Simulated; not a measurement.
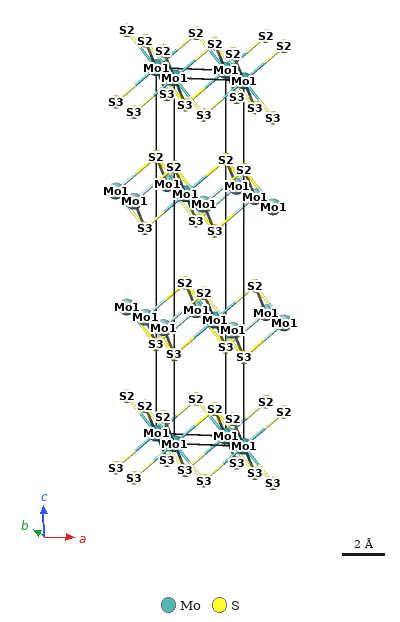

Figure 1. The structure (ball-and-stick view of the cell 3 times as large as that of the calculation, set on its symmetry axes, seen slightly off an axis; neighbours outside the cell are drawn fainter; atoms are numbered from 1 in the order of the input). Near neighbours in the crystal (not all of them lie inside the picture): Mo has 6 S at 2.57 Å; S has 3 Mo at 2.57 Å.

# Two runs on MoS$_{2}$

System: MoS$_{2}$ (3 atoms in the cell).
Method of run A: DFT PBE+D3(BJ), scalar-relativistic, plane waves, PAW, no spin polarisation.

The structure derives from an entry of the Crystallography Open Database. Text and figures count atoms from 1; the logs count them from 0 in places.

## The input, run A
```yaml
crystal:
  lattice:
    - [1.7429858539, 1.006313352, 5.9589013495]
    - [-1.7429858539, 1.006313352, 5.9589013495]
    - [0.0, -2.0126267039, 5.9589013495]
  atoms:
    - { symbol: Mo, position: [0.0, 0.0, 0.0] }
    - { symbol: S, position: [0.7563304588, 0.7563304588, 0.7563304588] }
    - { symbol: S, position: [0.2436695412, 0.2436695412, 0.2436695412] }
basis:
  ecutwfc: 420
kpoints:
  mp_grid: { grid: [18, 18, 18] }
hamiltonian:
  xc: pbe
  dispersion: d3bj
scf:
  occupations: { method: gaussian, width: 0.15 }
output:
  forces: true
  stress: true
  eigenvalues: true
```

Launched with:
```bash
dft run input.yaml --threads 1 --pin off --max-ram 2560MiB --backend cpu --events-out ev --progress --plain --runs-dir out
```

Hardware: 1 thread of AMD EPYC (Zen 5), 32 GiB of memory available, shared host.

## Output, shortened to warnings, some set-up lines, iterations and results (run A)
```
Basis set: ecut = 420 eV, 1237 PW (Γ), FFT grids on a1−a3, a2−a3, a3, exchange–correlation on 48×48×90 points (8 copies of the dense FFT grid, shifted against one another)
Symmetry: 12 space group operations
k-points: 580 of 5832
Initial density: superposition of atomic densities (neutral atoms: chi_scale 0, normalization atom), corrected by the library's trained network
[...]
SCF iter   1: F=—  HF=-6762.340529 eV  |F-HF|=—  |Δ(HF+E_count)|=         —  Δρ=5.19e-3  dr2=9.72e-3  ethr=1.77e-3  ⟨swp⟩=5.1  Hψ=49506  notcnv=0
SCF iter   2: F=—  HF=-6762.341763 eV  |F-HF|=—  |Δ(HF+E_count)|=   1.23e-3  Δρ=3.36e-3  dr2=6.08e-3  ethr=3.74e-5  ⟨swp⟩=2.3  Hψ=21850  notcnv=0
SCF iter   3: F=—  HF=-6762.339856 eV  |F-HF|=—  |Δ(HF+E_count)|=   1.91e-3  Δρ=3.52e-4  dr2=6.74e-5  ethr=2.34e-5  ⟨swp⟩=2.2  Hψ=15274  notcnv=0
SCF iter   4: F=—  HF=-6762.339880 eV  |F-HF|=—  |Δ(HF+E_count)|=   2.41e-5  Δρ=1.12e-4  dr2=6.44e-6  ethr=2.59e-7  ⟨swp⟩=2.0  Hψ=16277  notcnv=0
SCF iter   5: F=—  HF=-6762.339880 eV  |F-HF|=—  |Δ(HF+E_count)|=   4.20e-8  Δρ=1.90e-5  dr2=1.48e-7  ethr=2.48e-8  ⟨swp⟩=2.0  Hψ=14253  notcnv=0
SCF iter   6: F=-6762.339880 eV  HF=-6762.339880 eV  |F-HF|=1.40e-8  |Δ(HF+E_count)|=   1.51e-7  Δρ=5.52e-6  dr2=2.63e-8  ethr=3.85e-10  ⟨swp⟩=5.0  Hψ=40048  notcnv=0
SCF 1 converged in 6 iterations: F = -6762.339880 eV  dr2 = 2.63e-8
SCF converged after 6 iterations
Free energy (F): -6762.339880 eV
Harris-Foulkes:  -6762.339880 eV  (|F-HF|=1.40e-8)
Internal energy: -6762.320099 eV  (E = F + TS)
E sigma→0 (E₀):  -6762.329990 eV
Entropy (-TS):   -0.019781 eV (-6.594 meV/atom)
Fermi energy:    8.568896 eV
--- Per-component energies (eV) ---
  E_band       = -207.814388
  E_kinetic    = 641.993275
  E_local      = -1825.061985  (includes V_loc(G=0)·N_el)
  E_nonlocal   = 199.179512
  E_hartree    = 662.933084
  E_xc         = -372.721018
  E_vxc        = -397.221886  (∫ρ·V_xc dr)
  E_paw        = -4400.887745  (= ΣΔE_a)
  E_vpaw       = -152.562870  (= ΣTr[D̂ρ^β])
  E_aug_tail   = 0.000044  (compensation charges beyond the density's cutoff)
  E_ewald      = -1666.669880
  E_disp       = -1.085387  (pairwise vdW)
  E_smearing   = -0.019781  (= −TS)
  E_closure    = -0.000000  (closes the sum)
  Σ components = -6762.339880   (vs F -6762.339880, Δ=0.00e0)
--- Forces (eV/Å), atoms counted from 1 ---
  atom   1  Mo     0.00000000     0.00000000     0.00000000
  atom   2  S     -0.00000000    -0.00000000    -1.92766309
  atom   3  S      0.00000000     0.00000000     1.92766309
  max |Σ_I F_I| component: 3.61e-19 eV/Å
--- Stress (GPa, compression-positive) ---
      -20.649624       0.000000       0.000000
        0.000000     -20.649624       0.000000
        0.000000       0.000000     -15.652534
  P = ⅓ Tr σ = -18.9839 GPa (-189.839 kbar)
```

The input of run B differs as follows (lines with − go, lines with + come):
```diff
-    - [1.7429858539, 1.006313352, 5.9589013495]
-    - [-1.7429858539, 1.006313352, 5.9589013495]
-    - [0.0, -2.0126267039, 5.9589013495]
+    - [1.6254811896, 0.9384720024, 5.9589013495]
+    - [-1.6254811896, 0.9384720024, 5.9589013495]
+    - [0.0, -1.8769440048, 5.9589013495]
```

What does this change do to the results?

With the same functional and potentials, run B lies 269.0 meV per atom lower. The pressure goes from −18.98 to −8.89 GPa. The largest force goes from 1.928 to 0.824 eV/Å. The volume per atom goes from 20.90 to 18.18 Å³. The SCF takes 7 iterations against 6. The plane waves at Γ go from 1237 to 1093.

## Output, shortened to warnings, some set-up lines, iterations and results (run B)
```
Basis set: ecut = 420 eV, 1093 PW (Γ), FFT grids on a1−a3, a2−a3, a3, exchange–correlation on 48×48×90 points (8 copies of the dense FFT grid, shifted against one another)
Symmetry: 12 space group operations
k-points: 580 of 5832
Initial density: superposition of atomic densities (neutral atoms: chi_scale 0, normalization atom), corrected by the library's trained network
[...]
SCF iter   1: F=—  HF=-6763.149146 eV  |F-HF|=—  |Δ(HF+E_count)|=         —  Δρ=4.94e-3  dr2=2.72e-2  ethr=1.77e-3  ⟨swp⟩=5.0  Hψ=51188  notcnv=0
SCF iter   2: F=—  HF=-6763.147677 eV  |F-HF|=—  |Δ(HF+E_count)|=   1.47e-3  Δρ=2.54e-3  dr2=8.86e-3  ethr=1.05e-4  ⟨swp⟩=1.0  Hψ=14507  notcnv=0
SCF iter   3: F=—  HF=-6763.147044 eV  |F-HF|=—  |Δ(HF+E_count)|=   6.33e-4  Δρ=3.82e-4  dr2=3.55e-4  ethr=3.41e-5  ⟨swp⟩=1.4  Hψ=11441  notcnv=0
SCF iter   4: F=—  HF=-6763.146996 eV  |F-HF|=—  |Δ(HF+E_count)|=   4.78e-5  Δρ=1.56e-4  dr2=1.82e-5  ethr=1.37e-6  ⟨swp⟩=2.0  Hψ=13648  notcnv=0
SCF iter   5: F=—  HF=-6763.147020 eV  |F-HF|=—  |Δ(HF+E_count)|=   2.39e-5  Δρ=4.54e-5  dr2=2.23e-6  ethr=7.01e-8  ⟨swp⟩=2.3  Hψ=14261  notcnv=0
SCF iter   6: F=—  HF=-6763.147021 eV  |F-HF|=—  |Δ(HF+E_count)|=   1.36e-6  Δρ=1.48e-5  dr2=1.36e-7  ethr=8.59e-9  ⟨swp⟩=2.0  Hψ=14147  notcnv=0
SCF iter   7: F=-6763.147021 eV  HF=-6763.147021 eV  |F-HF|=1.08e-8  |Δ(HF+E_count)|=   2.20e-7  Δρ=3.47e-6  dr2=8.25e-9  ethr=3.85e-10  ⟨swp⟩=4.8  Hψ=38086  notcnv=0
SCF 1 converged in 7 iterations: F = -6763.147021 eV  dr2 = 8.25e-9
SCF converged after 7 iterations
Free energy (F): -6763.147021 eV
Harris-Foulkes:  -6763.147021 eV  (|F-HF|=1.08e-8)
Internal energy: -6763.132979 eV  (E = F + TS)
E sigma→0 (E₀):  -6763.140000 eV
Entropy (-TS):   -0.014042 eV (-4.681 meV/atom)
Fermi energy:    10.745942 eV
--- Per-component energies (eV) ---
  E_band       = -159.692632
  E_kinetic    = 650.906300
  E_local      = -1784.666057  (includes V_loc(G=0)·N_el)
  E_nonlocal   = 199.304055
  E_hartree    = 665.029723
  E_xc         = -376.419782
  E_vxc        = -402.239184  (∫ρ·V_xc dr)
  E_paw        = -4401.290639  (= ΣΔE_a)
  E_vpaw       = -153.059296  (= ΣTr[D̂ρ^β])
  E_aug_tail   = 0.000052  (compensation charges beyond the density's cutoff)
  E_ewald      = -1714.744644
  E_disp       = -1.251987  (pairwise vdW)
  E_smearing   = -0.014042  (= −TS)
  E_closure    = 0.000000  (closes the sum)
  Σ components = -6763.147021   (vs F -6763.147021, Δ=0.00e0)
--- Forces (eV/Å), atoms counted from 1 ---
  atom   1  Mo     0.00000000     0.00000000    -0.00000000
  atom   2  S     -0.00000000     0.00000000    -0.82449486
  atom   3  S      0.00000000    -0.00000000     0.82449486
  max |Σ_I F_I| component: 2.22e-16 eV/Å
--- Stress (GPa, compression-positive) ---
       -9.443698       0.000000      -0.000000
        0.000000      -9.443698      -0.000000
       -0.000000       0.000000      -7.768204
  P = ⅓ Tr σ = -8.8852 GPa (-88.852 kbar)
```

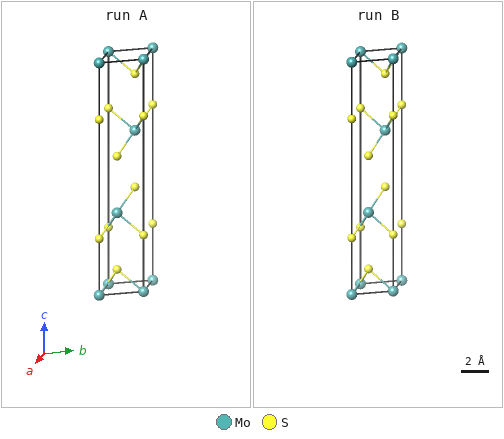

Figure 2. The two input geometries at one scale (ball-and-stick view of the cell 3 times as large as that of the calculation, set on its symmetry axes, seen slightly off an axis). The atoms keep their places relative to the cell (all moves are under 0.005 Å). Cell: a = b 3.486 → 3.251 Å (−6.7 %), c stays at 17.877 Å. Volume −13.0 %. Among the contacts that change: Mo–S 2.573 → 2.468 Å.

## The two runs side by side

```tsv
quantity	run A	run B
outcome	converged	converged
free energy per atom (eV)	−2254.1133	−2254.3823
energy per atom, smearing taken to zero (eV)	−2254.1100	−2254.3800
gap on the mesh (eV)	0.00	0.00
pressure (GPa)	−18.98	−8.89
volume per atom (Å³)	20.90	18.18
largest force (eV/Å)	1.928	0.824
SCF iterations	6	7
irreducible k-points	580	580
plane waves at Γ	1237	1093
wall time (shared host)	8.2 s	7.5 s
```

For run A: The cell is under a tension of 19.0 GPa at this level, so it is not at its volume of zero pressure. For run B: The cell is under a tension of 8.9 GPa at this level, so it is not at its volume of zero pressure.
